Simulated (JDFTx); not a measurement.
# ZrB₂: 7 runs along one coordinate

System: ZrB₂ (P6/mmm, 3 atoms in the cell).
Method: Kohn-Sham DFT of a periodic cell, PBEsol, PseudoDojo-SR-PBEsol-0.4.1-standard, no spin polarisation (JDFTx 1.7.0 (patched build)).

The 7 runs differ only in the geometry, by an even scaling of the cell at fixed fractional positions. The structure derives from an entry of the Crystallography Open Database.

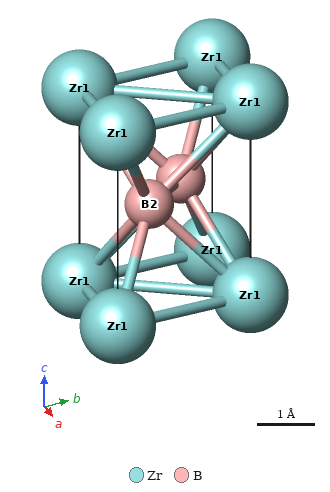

Figure 1. The structure of run 4 (ball-and-stick view of the cell of the calculation, seen slightly off an axis; atoms are numbered from 1 in the order of the input). An atom can appear more than once, as a periodic image.

## Input of run 4
```
lattice \
    5.9904318151    -2.9952159075     0.0000000000 \
    0.0000000000     5.1878661315     0.0000000000 \
    0.0000000000     0.0000000000     6.6764023983
coords-type Lattice
ion Zr     0.0000000000     0.0000000000     0.0000000000 1
ion B      0.6666666667     0.3333333333     0.5000000000 1
ion B      0.3333333333     0.6666666667     0.5000000000 1

ion-species pseudo/Zr.upf
ion-species pseudo/B.upf
elec-cutoff 38 304
elec-ex-corr gga-PBEsol
kpoint-folding 10 10 8
elec-smearing Fermi 0.0018374661
elec-n-bands 15
electronic-SCF nIterations 100 energyDiffThreshold 1e-09
electronic-minimize nIterations 30 energyDiffThreshold 1e-7
forces-output-coords Cartesian

dump-name run.$VAR
dump End Ecomponents EigStats BandEigs Kpoints Forces Stress
```

Command:
```bash
jdftx -c 1 -i ZrB2.in -o ZrB2.out
```

Run 2 differs from it as follows:
```diff
-    5.9904318151    -2.9952159075     0.0000000000 \
-    0.0000000000     5.1878661315     0.0000000000 \
-    0.0000000000     0.0000000000     6.6764023983
+    5.9094701092    -2.9547350545     0.0000000000 \
+    0.0000000000     5.1177512374     0.0000000000 \
+    0.0000000000     0.0000000000     6.5861696830
```

## Results, with one run withheld

| run | volume per atom (Å³) | free energy per atom, from the lowest run given (meV) | pressure (GPa) |
| --- | --- | --- | --- |
| 1 | 9.634 | 17.45 | 12.72 |
| 2 | 9.839 | ? | ? |
| 3 | 10.044 | 0.00 | 1.21 |
| 4 | 10.249 | 1.61 | −3.74 |
| 5 | 10.454 | 9.25 | −8.22 |
| 6 | 10.659 | 22.36 | −12.28 |
| 7 | 10.864 | 40.41 | −15.96 |

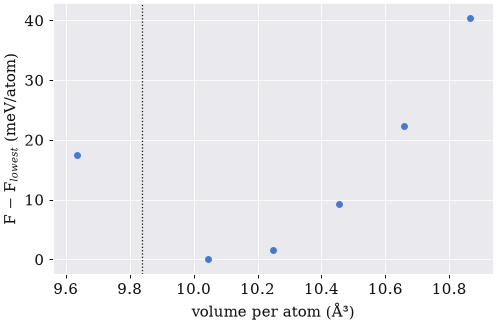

Figure 2. Free energy per atom of the runs given; the dotted line marks run 2.

What should run 2 give?

A cubic polynomial in V^(−2/3) (the Birch–Murnaghan form), fitted to the 6 runs given, misses them by under 0.01 meV per atom. With x = V^(−2/3) − 0.21119 Å⁻², it reads F = 3.082 − 2252.8 x + 3.8726e+05 x² − 99790 x³ (meV per atom). At run 2 it gives 5.05 meV per atom, and the run itself gives 5.05. The slope of the fit gives a pressure −dF/dV of 6.72 GPa there, and the run prints 6.68 GPa. The fit has its minimum at 10.094 Å³ per atom, where V d²F/dV² gives 250 GPa. Cell shape and fractional positions are held, so this is the stiffness under even scaling; the relaxed bulk modulus wasn't computed.

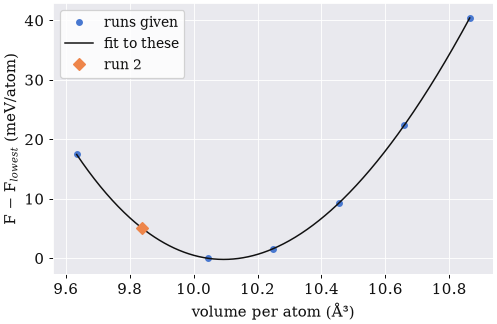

Figure 3. The fit and the withheld run.

## Some lines of the output (run 2)
```
[...]
unit cell volume = 199.187
     Etot =      -53.2030026656121038
        F =      -53.2031022979254331
	HOMO-LUMO gap: +0.007394
	Optical gap  : +0.012351 at state 32 ( [ +0.100000 +0.100000 +0.250000 ] spin 0 )
```

Cost: 7 timed runs behind this (PBEsol equation of state; inputs of 3 atoms) took 88 to 97 s of wall time each (median 90 s), on one thread of AMD EPYC 7R43 (Zen 3). The hosts were shared with other jobs.
